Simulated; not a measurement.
Consider In19P17 (cell with a defect).

Input

```
crystal:
  lattice:
    - [0.0, -7.2854831037, 6.905050051]
    - [6.3094134466, 3.6427415518, 6.905050051]
    - [-6.3094134466, 3.6427415518, 6.905050051]
  atoms:
    - { symbol: In, position: [0.7276858303, 0.3856249063, 0.3903924085] }
    - { symbol: In, position: [0.3889450353, 0.3889450353, 0.7222783686] }
    - { symbol: In, position: [0.7222783686, 0.7222783686, 0.0556117019] }
    - { symbol: In, position: [0.0556117019, 0.3889450353, 0.0556117019] }
    - { symbol: In, position: [0.3889450353, 0.7222783686, 0.3889450353] }
    - { symbol: In, position: [0.7222783686, 0.0556117019, 0.7222783686] }
    - { symbol: In, position: [0.0556117019, 0.7222783686, 0.7222783686] }
    - { symbol: In, position: [0.3889450353, 0.0556117019, 0.0556117019] }
    - { symbol: In, position: [0.0556117019, 0.0556117019, 0.3889450353] }
    - { symbol: In, position: [0.4445005908, 0.1111672575, 0.4445005908] }
    - { symbol: In, position: [0.1111672575, 0.1111672575, 0.7778339242] }
    - { symbol: In, position: [0.4445005908, 0.4445005908, 0.1111672575] }
    - { symbol: In, position: [0.7778339242, 0.1111672575, 0.1111672575] }
    - { symbol: In, position: [0.1048373561, 0.4471159256, 0.4409037255] }
    - { symbol: In, position: [0.4445005908, 0.7778339242, 0.7778339242] }
    - { symbol: In, position: [0.7845747261, 0.4456342658, 0.7708136896] }
    - { symbol: In, position: [0.1111672575, 0.7778339242, 0.1111672575] }
    - { symbol: In, position: [0.7768624272, 0.7775166107, 0.4465873564] }
    - { symbol: In, position: [0.8417871737, 0.5282867897, 0.5165536763] }
    - { symbol: P, position: [0.5138330758, 0.5138330758, 0.8471664092] }
    - { symbol: P, position: [0.8471664092, 0.8471664092, 0.1804997425] }
    - { symbol: P, position: [0.1804997425, 0.5138330758, 0.1804997425] }
    - { symbol: P, position: [0.5138330758, 0.8471664092, 0.5138330758] }
    - { symbol: P, position: [0.8471664092, 0.1804997425, 0.8471664092] }
    - { symbol: P, position: [0.1804997425, 0.8471664092, 0.8471664092] }
    - { symbol: P, position: [0.5138330758, 0.1804997425, 0.1804997425] }
    - { symbol: P, position: [0.1804997425, 0.1804997425, 0.5138330758] }
    - { symbol: P, position: [0.5693886314, 0.2360552981, 0.5693886314] }
    - { symbol: P, position: [0.2360552981, 0.2360552981, 0.9027219647] }
    - { symbol: P, position: [0.5693886314, 0.5693886314, 0.2360552981] }
    - { symbol: P, position: [0.9027219647, 0.2360552981, 0.2360552981] }
    - { symbol: P, position: [0.2360552981, 0.5693886314, 0.5693886314] }
    - { symbol: P, position: [0.5693886314, 0.9027219647, 0.9027219647] }
    - { symbol: P, position: [0.9027219647, 0.5693886314, 0.9027219647] }
    - { symbol: P, position: [0.2360552981, 0.9027219647, 0.2360552981] }
    - { symbol: P, position: [0.9027219647, 0.9027219647, 0.5693886314] }
  host:
    lattice:
      - [4.2062756311, 0.0, 0.0]
      - [-2.1031378155, 3.6427415518, 0.0]
      - [0.0, 0.0, 6.905050051]
    atoms:
      - { symbol: In, position: [0.6666666667, 0.3333333333, 0.5001684391] }
      - { symbol: In, position: [0.3333333333, 0.6666666667, 0.0001684391] }
      - { symbol: P, position: [0.6666666667, 0.3333333333, 0.8748325609] }
      - { symbol: P, position: [0.3333333333, 0.6666666667, 0.3748325609] }
basis:
  ecutwfc: 420
  xc_grid: 2
kpoints:
  mp_grid: { grid: [2, 2, 2], shift: [0.5, 0.5, 0.5] }
hamiltonian:
  xc: pbe
scf:
  occupations: { method: gaussian, width: 0.01 }
output:
  forces: true
  stress: false
  eigenvalues: true
  charged_corrections:
    defect_position: [0.84716641, 0.51383308, 0.51383308]
    epsilon: [[13.8954, 0.0, 0.0], [0.0, 13.8954, 0.0], [0.0, 0.0, 14.9064]]
  write_density: true
  write_potential: true
  elf: true
  volumetric_format: npy
relax:
  adjacent_minimum: "off"
  f_tol: 0.025
  max_steps: 45
```

Run with:

```sh
dft run input.yaml --threads 4 --pin off --max-ram 10240MiB --backend cpu --events-out ev --progress --plain --runs-dir out
```

The fields are those of the run's last geometry, not of the input's.

These are results of DFT PBE, scalar-relativistic, plane waves, PAW, not measurements.

**Predict the valence pseudo-density and electron localisation function between the atoms.**

In–P (2.55 Å): the density is about 0.45 e/Å³ at the midpoint; the ELF peaks at about 0.90 in the valence shell of P, 0.9 Å from its nucleus, and is about 0.55 at the midpoint.
In–P (2.57 Å): ρ at the midpoint is about 0.43 e/Å³; the ELF peaks at about 0.90 in the valence shell of P, 0.9 Å from its nucleus, and is about 0.55 at the midpoint.

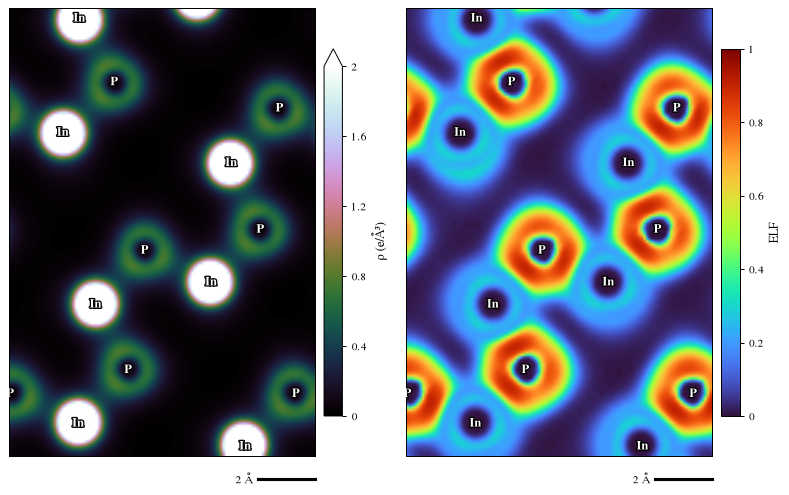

Computed valence pseudo-density and electron localisation function on the (101̄) plane of the calculation cell, in this order. 

The PBE relaxation behind this (36 atoms in its input) took 15 min of wall time on 4 threads of Intel Xeon Platinum 8259CL (Skylake/Cascade Lake), with a peak memory of 3.6 GiB. The machine was shared, so the time is rough. The program was a development build.
